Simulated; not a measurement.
## GaAs: geometry relaxation (part 3 of 3)

GaAs (slab, 12 atoms in the cell); DFT PBEsol, scalar-relativistic, plane waves, PAW, no spin polarisation; cutoff 420 eV, 5×9×1 k-mesh, Gaussian smearing of 0.05 eV. The structure derives from an entry of the Crystallography Open Database. The input holds or restrains some coordinates. It belongs to a series of runs on one base structure; here: upper atoms moved at random (sigma 0.25 Å), then relaxed.

Geometry of the input (Å; fractional positions):
```
8.0020  0.0000  0.0000
-2.0005  3.4650  0.0000
0.0000  0.0000  22.3503
As 0.5000  0.0000  0.3356
As 0.0000  0.0000  0.3356
Ga 0.1667  0.6667  0.3721
Ga 0.6667  0.6667  0.3721
As 0.6654  0.6551  0.4869
As 0.1633  0.6640  0.4842
Ga 0.3379  0.3293  0.5187
Ga 0.8285  0.3408  0.5219
As 0.8414  0.3539  0.6259
As 0.3188  0.2631  0.6288
Ga 0.4608  -0.1248  0.6618
Ga 0.0010  -0.0236  0.6684
```

Output, continued
```
  k-point 22: bands = ["-35.0408", "-35.0309", "-35.0236", "-35.0147", "-35.0049", "-35.0014", "-34.9920", "-34.9647", "-34.9438", "-34.9437", "-34.5142", "-34.5079", "-34.5067", "-34.5006", "-34.4982", "-34.4976", "-34.4971", "-34.4921", "-34.4865", "-34.4842", "-33.7149", "-33.7147", "-33.7097", "-33.7088", "-33.6781", "-33.6775", "-33.6710", "-33.6709", "-33.6679", "-33.6606", "-14.9314", "-14.8458", "-14.8266", "-14.7981", "-14.7698", "-14.2246", "-14.2001", "-14.1855", "-14.1532", "-14.1331", "-14.1263", "-14.1242", "-14.1145", "-14.1039", "-14.1009", "-14.0981", "-14.0706", "-14.0599", "-14.0538", "-14.0435", "-13.4713", "-13.4676", "-13.4180", "-13.4067", "-13.3937", "-13.3852", "-13.3483", "-13.3409", "-13.3351", "-13.3235", "-11.6416", "-10.8516", "-10.7721", "-10.0852", "-9.7939", "-9.0182", "-5.7585", "-5.2491", "-4.8387", "-4.2880", "-3.4076", "-2.6110", "-2.3548", "-2.1222", "-1.9868", "-1.6322", "-1.2714", "-1.0825", "-0.8472", "-0.6308", "-0.4127", "0.2773", "0.4648", "0.5677", "1.1306", "2.1927", "2.5363", "3.0244", "3.3963", "3.5909", "3.9346", "4.0567", "4.2569", "4.5047", "4.6794", "4.9446", "5.1431", "5.2967", "5.6694", "5.8288", "5.9458"]
--- Relaxed structure (9 steps of the walk, 7 accepted, 0 SCFs on fresh bases) ---
  F+E_penalty+E_count = -51337.29685224 eV   max|allowed force component| = 8.652e-3 eV/Å
  atoms:
    - { symbol: As, position: [0.5, 0.0, 0.335565742] }
    - { symbol: As, position: [0.0, 0.0, 0.335565742] }
    - { symbol: Ga, position: [0.16666666670000002, 0.6666666667, 0.3721066882] }
    - { symbol: Ga, position: [0.6666666666999999, 0.6666666667, 0.3721066882] }
    - { symbol: As, position: [0.665586213841173, 0.6622469174377759, 0.48639080444948307] }
    - { symbol: As, position: [0.16838425004524935, 0.6644773541332897, 0.48561050319876015] }
    - { symbol: Ga, position: [0.3312675250471213, 0.32719612881769666, 0.5216571543696333] }
    - { symbol: Ga, position: [0.83599572975793, 0.332673846913722, 0.5192495389812816] }
    - { symbol: As, position: [0.8454561751449146, 0.3385156415006245, 0.6338527972047232] }
    - { symbol: As, position: [0.3128539040800281, 0.30636393961406894, 0.6366288761655237] }
    - { symbol: Ga, position: [0.5034597020615637, -0.003243394436434158, 0.6480138612664748] }
    - { symbol: Ga, position: [-0.018117024185873572, -0.0251804844204637, 0.6817163679443974] }
```

Trajectory as extended XYZ (Å, eV, eV/Å), 9 frames, from step=1 to step=9
```
12
Lattice="8.0020 0.0000 0.0000 -2.0005 3.4650 0.0000 0.0000 0.0000 22.3503" Properties=species:S:1:pos:R:3:forces:R:3 step=1 energy=-51336.37524
As    4.0010    0.0000    7.5000    0.0118  -0.0023   0.0759
As    0.0000    0.0000    7.5000   -0.0236  -0.0003   0.0856
Ga    0.0000    2.3100    8.3167    0.0190   0.0161  -0.1793
Ga    4.0010    2.3100    8.3167   -0.0014  -0.0164  -0.0356
As    4.0145    2.2697   10.8821   -0.2494   0.8184  -0.4069
As   -0.0218    2.3009   10.8219    0.1779  -0.2290   0.2388
Ga    2.0450    1.1410   11.5921   -0.6087  -0.0452  -0.5170
Ga    5.9476    1.1810   11.6648    0.6925  -0.4919  -1.1668
As    6.0246    1.2262   13.9898   -0.2106  -1.6662   2.1150
As    2.0251    0.9116   14.0536    0.4152  -1.4700  -0.0699
Ga    3.9373   -0.4325   14.7917    0.9680   2.5351   0.1151
Ga    0.0549   -0.0817   14.9387   -1.1908   0.5516  -0.2550
12
Lattice="8.0020 0.0000 0.0000 -2.0005 3.4650 0.0000 0.0000 0.0000 22.3503" Properties=species:S:1:pos:R:3:forces:R:3 step=2 energy=-51337.12827
As    4.0010    0.0000    7.5000   -0.0096  -0.0211   0.1061
As    0.0000    0.0000    7.5000   -0.0127  -0.0202   0.0789
Ga    0.0000    2.3100    8.3167   -0.0032   0.0081  -0.2358
Ga    4.0010    2.3100    8.3167    0.0263   0.0159  -0.1433
As    4.0109    2.2983   10.8604   -0.0767   0.2654  -0.0528
As   -0.0177    2.2824   10.8307    0.0199  -0.0908   0.2151
Ga    2.0192    1.1355   11.5609   -0.1861  -0.0099  -0.1844
Ga    5.9694    1.1576   11.6720    0.2529  -0.1550  -0.6440
As    5.9662    1.0948   14.1112    0.1709  -0.3247   0.6614
As    2.0372    0.9215   14.0775    0.0627  -0.4304   0.2214
Ga    4.0657   -0.2847   14.7580   -0.0534   0.5937  -0.0324
Ga   -0.0254   -0.0892   14.8923   -0.1910   0.1689   0.0105
12
Lattice="8.0020 0.0000 0.0000 -2.0005 3.4650 0.0000 0.0000 0.0000 22.3503" Properties=species:S:1:pos:R:3:forces:R:3 step=3 energy=-51337.25488
As    4.0010    0.0000    7.5000   -0.0062  -0.0244   0.0722
As    0.0000    0.0000    7.5000   -0.0011  -0.0222   0.0714
Ga    0.0000    2.3100    8.3167    0.0042   0.0079  -0.1427
Ga    4.0010    2.3100    8.3167    0.0075   0.0121  -0.0328
As    3.9970    2.2767   10.8855    0.0332   0.0642  -0.0490
As   -0.0066    2.2823   10.8497   -0.0390  -0.0374   0.1077
Ga    1.9873    1.1223   11.6164    0.0283   0.0042  -0.0724
Ga    6.0041    1.1292   11.6490    0.0073  -0.0291  -0.1625
As    6.0492    1.1186   14.1940    0.0072  -0.0787   0.0509
As    1.9683    0.9797   14.1685    0.0125  -0.0050   0.1155
Ga    4.0545   -0.1391   14.6534    0.0361   0.1228  -0.1243
Ga   -0.0359   -0.0893   15.0920   -0.0899  -0.0144   0.1664
12
Lattice="8.0020 0.0000 0.0000 -2.0005 3.4650 0.0000 0.0000 0.0000 22.3503" Properties=species:S:1:pos:R:3:forces:R:3 step=4 energy=-51337.28573
As    4.0010    0.0000    7.5000   -0.0053  -0.0135   0.0289
As    0.0000    0.0000    7.5000   -0.0015  -0.0199   0.0518
Ga    0.0000    2.3100    8.3167    0.0066   0.0003   0.0258
Ga    4.0010    2.3100    8.3167   -0.0035   0.0015  -0.0167
As    3.9992    2.2821   10.8797    0.0246  -0.0907  -0.0538
As    0.0105    2.2723   10.8729   -0.0036   0.0391  -0.1317
Ga    1.9995    1.1133   11.6445   -0.0305  -0.0557   0.1016
Ga    6.0140    1.1233   11.6167    0.0197   0.1080   0.1377
As    6.1083    1.1368   14.2111   -0.0843   0.0423  -0.1523
As    1.8939    0.9972   14.2292    0.1698   0.2239  -0.0648
Ga    4.0553   -0.0556   14.4769   -0.0836  -0.1425   0.0270
Ga   -0.0738   -0.1128   15.2594   -0.0083  -0.0925   0.0465
12
Lattice="8.0020 0.0000 0.0000 -2.0005 3.4650 0.0000 0.0000 0.0000 22.3503" Properties=species:S:1:pos:R:3:forces:R:3 step=5 energy=-51337.29604
As    4.0010    0.0000    7.5000    0.0036  -0.0063   0.0204
As    0.0000    0.0000    7.5000    0.0033  -0.0079   0.0403
Ga    0.0000    2.3100    8.3167    0.0053   0.0013  -0.0291
Ga    4.0010    2.3100    8.3167   -0.0066  -0.0019  -0.0153
As    4.0045    2.2901   10.8730   -0.0008  -0.0002   0.0096
As    0.0195    2.2954   10.8542   -0.0099  -0.0006   0.0137
Ga    1.9997    1.1282   11.6566   -0.0040  -0.0057   0.0036
Ga    6.0249    1.1460   11.6149    0.0138   0.0102   0.0184
As    6.0915    1.1633   14.1859   -0.0167  -0.0072  -0.0433
As    1.8945    1.0455   14.2299    0.0186   0.0246  -0.0222
Ga    4.0378   -0.0274   14.4868    0.0245   0.0120   0.0031
Ga   -0.0836   -0.0921   15.2474   -0.0310  -0.0183   0.0009
12
Lattice="8.0020 0.0000 0.0000 -2.0005 3.4650 0.0000 0.0000 0.0000 22.3503" Properties=species:S:1:pos:R:3:forces:R:3 step=6 energy=-51337.29600 accepted=F
As    4.0010    0.0000    7.5000    0.0063  -0.0012   0.0167
As    0.0000    0.0000    7.5000    0.0038  -0.0029   0.0367
Ga    0.0000    2.3100    8.3167    0.0067   0.0033  -0.0423
Ga    4.0010    2.3100    8.3167   -0.0110  -0.0047  -0.0228
As    3.9934    2.2942   10.8710    0.0075   0.0054  -0.0295
As    0.0234    2.3107   10.8521   -0.0033  -0.0002  -0.0049
Ga    1.9911    1.1365   11.6717    0.0100   0.0040  -0.0070
Ga    6.0266    1.1580   11.5792   -0.0154  -0.0088   0.0455
As    6.0887    1.1776   14.1432   -0.0051  -0.0019   0.0031
As    1.8900    1.0667   14.2382    0.0198   0.0134  -0.0018
Ga    4.0380   -0.0036   14.4852   -0.0109  -0.0053  -0.0119
Ga   -0.1027   -0.0876   15.2202   -0.0083  -0.0010   0.0183
12
Lattice="8.0020 0.0000 0.0000 -2.0005 3.4650 0.0000 0.0000 0.0000 22.3503" Properties=species:S:1:pos:R:3:forces:R:3 step=7 energy=-51337.29604
As    4.0010    0.0000    7.5000    0.0036  -0.0063   0.0204
As    0.0000    0.0000    7.5000    0.0033  -0.0079   0.0403
Ga    0.0000    2.3100    8.3167    0.0052   0.0012  -0.0290
Ga    4.0010    2.3100    8.3167   -0.0065  -0.0019  -0.0153
As    4.0045    2.2901   10.8730   -0.0008  -0.0002   0.0096
As    0.0195    2.2954   10.8542   -0.0100  -0.0006   0.0137
Ga    1.9997    1.1282   11.6566   -0.0040  -0.0057   0.0036
Ga    6.0249    1.1460   11.6149    0.0138   0.0102   0.0183
As    6.0915    1.1633   14.1859   -0.0165  -0.0071  -0.0432
As    1.8945    1.0455   14.2299    0.0185   0.0245  -0.0223
Ga    4.0378   -0.0274   14.4868    0.0245   0.0120   0.0031
Ga   -0.0836   -0.0921   15.2474   -0.0310  -0.0183   0.0009
12
Lattice="8.0020 0.0000 0.0000 -2.0005 3.4650 0.0000 0.0000 0.0000 22.3503" Properties=species:S:1:pos:R:3:forces:R:3 step=8 energy=-51337.29600 accepted=F
As    4.0010    0.0000    7.5000    0.0063  -0.0013   0.0167
As    0.0000    0.0000    7.5000    0.0038  -0.0029   0.0367
Ga    0.0000    2.3100    8.3167    0.0067   0.0032  -0.0423
Ga    4.0010    2.3100    8.3167   -0.0110  -0.0047  -0.0228
As    3.9934    2.2941   10.8710    0.0075   0.0055  -0.0295
As    0.0234    2.3107   10.8521   -0.0033  -0.0002  -0.0050
Ga    1.9910    1.1364   11.6717    0.0100   0.0040  -0.0070
Ga    6.0266    1.1579   11.5792   -0.0154  -0.0088   0.0455
As    6.0888    1.1776   14.1433   -0.0053  -0.0020   0.0030
As    1.8901    1.0667   14.2382    0.0199   0.0134  -0.0018
Ga    4.0381   -0.0036   14.4852   -0.0109  -0.0053  -0.0119
Ga   -0.1027   -0.0876   15.2203   -0.0083  -0.0010   0.0182
12
Lattice="8.0020 0.0000 0.0000 -2.0005 3.4650 0.0000 0.0000 0.0000 22.3503" Properties=species:S:1:pos:R:3:forces:R:3 step=9 energy=-51337.29685
As    4.0010    0.0000    7.5000    0.0043  -0.0036   0.0195
As    0.0000    0.0000    7.5000    0.0033  -0.0046   0.0377
Ga    0.0000    2.3100    8.3167    0.0047   0.0016  -0.0306
Ga    4.0010    2.3100    8.3167   -0.0072  -0.0027  -0.0199
As    4.0012    2.2947   10.8710   -0.0069  -0.0004  -0.0004
As    0.0181    2.3024   10.8535    0.0035   0.0026   0.0007
Ga    1.9962    1.1337   11.6592    0.0015   0.0028  -0.0018
Ga    6.0241    1.1527   11.6054    0.0008  -0.0015   0.0048
As    6.0881    1.1729   14.1668   -0.0032  -0.0012  -0.0087
As    1.8906    1.0615   14.2289    0.0014  -0.0013  -0.0016
Ga    4.0352   -0.0112   14.4833    0.0011   0.0065  -0.0024
Ga   -0.0946   -0.0872   15.2366   -0.0033   0.0019   0.0026
```

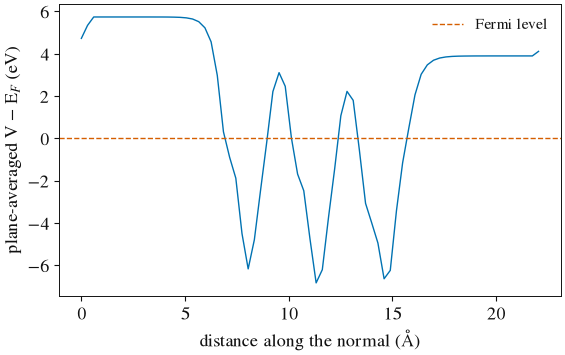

Fig. 1: Plane average of the electrostatic potential energy of an electron across the cell, from the Fermi level. The vacuum level lies 3.90 eV above the Fermi level on the upper side and 5.74 eV on the lower.

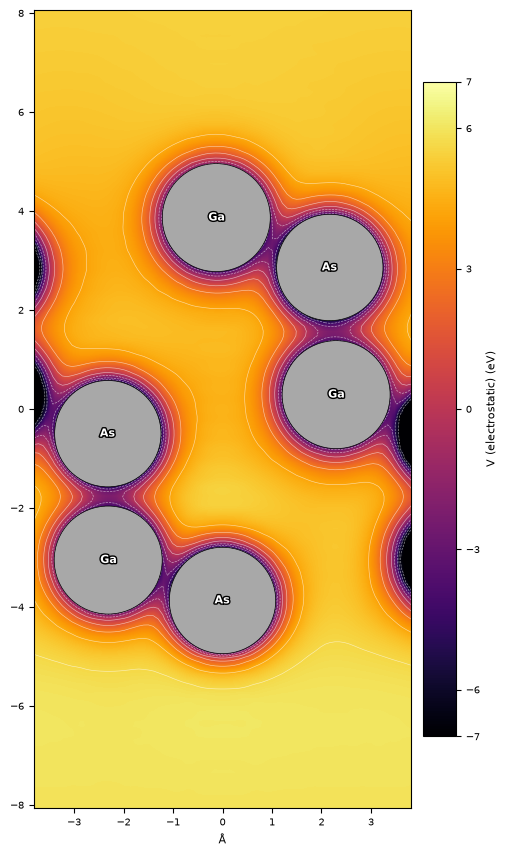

Fig. 2: Electrostatic potential energy of an electron on the (11̄0) plane of the calculation cell, a cut from vacuum to vacuum. Grey discs, where drawn, cover atomic cores. The plotted fields are those of the smooth pseudo-waves, so they aren't physical inside the PAW spheres.

Key numbers

```tsv
quantity	value
outcome	converged under the restraints of the input
electrons treated	168
free energy	−51337.2969 eV
work function, top face	3.90 eV
work function, bottom face	5.74 eV
Fermi energy	0.846 eV
gap on the k-point mesh	none (metallic)
final volume	619.70 Å³
work function (upper face)	3.90 eV
largest force (length of the vector) at the end, held atoms and coordinates included	0.038 eV/Å
wall time	6.3 min (CPU time 25 min)
peak memory	2.3 GiB
```

Hardware used: 4 threads of Intel Xeon Platinum 8259CL (Skylake/Cascade Lake). The host was shared, and the program was a development build.
